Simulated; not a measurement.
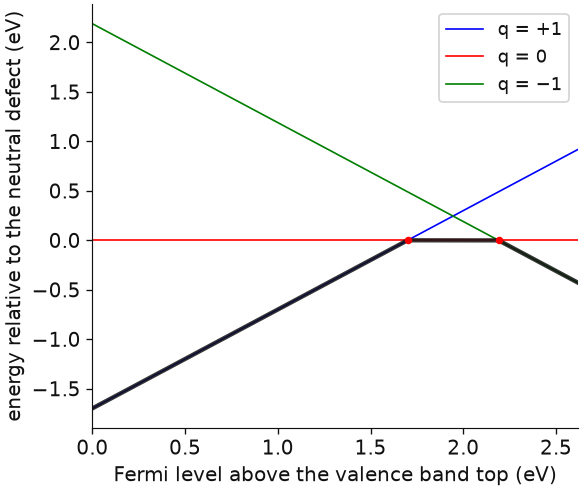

The picture above shows the energy relative to the neutral defect of each charge state against the Fermi level for substitution (removed Ti, added Ru) in TiO₂. The thick line follows the lowest charge state; the axis spans the host's computed gap.

The given structure:
```yaml
crystal:
  lattice:
    - [-1.90900, 1.90900, 4.88760]
    - [1.90900, -1.90900, 4.88760]
    - [1.90900, 1.90900, -4.88760]
  atoms:
    - { symbol: Ti, position: [0.00000, 0.00000, 0.00000] }
    - { symbol: Ti, position: [0.75000, 0.25000, 0.50000] }
    - { symbol: O, position: [0.95530, 0.45530, 0.50000] }
    - { symbol: O, position: [0.20530, 0.20530, 0.00000] }
    - { symbol: O, position: [0.54470, 0.04470, 0.50000] }
    - { symbol: O, position: [0.79470, 0.79470, 0.00000] }
```

Computed with an electronic-structure code: charge states of a point defect in a periodic supercell, each relaxed, energies over the elements' standard states with the Fermi level at the host's valence band top, point-charge and potential alignment terms added, no band filling term, levels over that top; plane waves with PAW datasets; energies extrapolated to zero smearing. Level: PBE+U, allowed. Hubbard U_eff: Ti d 4 eV.

- host atoms in supercell: 30
- wave cutoff: 420 eV
- k mesh: 2×2×2
- occupations: Gaussian
- smearing width: 0.01 eV
- k shift: (0.5, 0.5, 0.5) (mesh steps)
- start displacement: 0 Å
- defect kind: substitution
- removed element: Ti
- added element: Ru
- defect place: (0, 0, 0) (fraction of the host cell vector)
- host gap: 2.62 eV
- static dielectric xx yy zz: (42.73, 42.73, 23.03)

Question: Where do the charge transition levels lie?

Answer: The stable charge changes at 1.70 eV (+1/0) and 2.19 eV (0/−1) above the valence band top.

Question: Which charge is stable in p-type, intrinsic and n-type conditions?

Answer: Of the charges run, the lowest is +1 at the valence band top, +1 at mid-gap and −1 at the conduction band bottom, 2.62 eV higher.

Caveats: a crossing between the sampled k points may be missed; bands overlap; charged cell in a neutralising background; coarse k mesh; narrow smearing for a metal; small supercell; state may not be the lowest; symmetry that the supercell leaves at the site kept.

Wall times with 30 atoms in the input: PBE+U single point, 7.2 s on 4 threads of Arm Neoverse V2; PBE+U relaxation (3 runs), 32 to 43 s each on 4 threads of AMD EPYC 9R45 (Zen 5). Launch command: `dft run input.yaml --threads 4 --pin off --max-ram 10240MiB --backend cpu --events-out ev --progress --plain --runs-dir out`. Each time covers all that its run computed. The machines were shared, so the times are rough. The program was a development build.
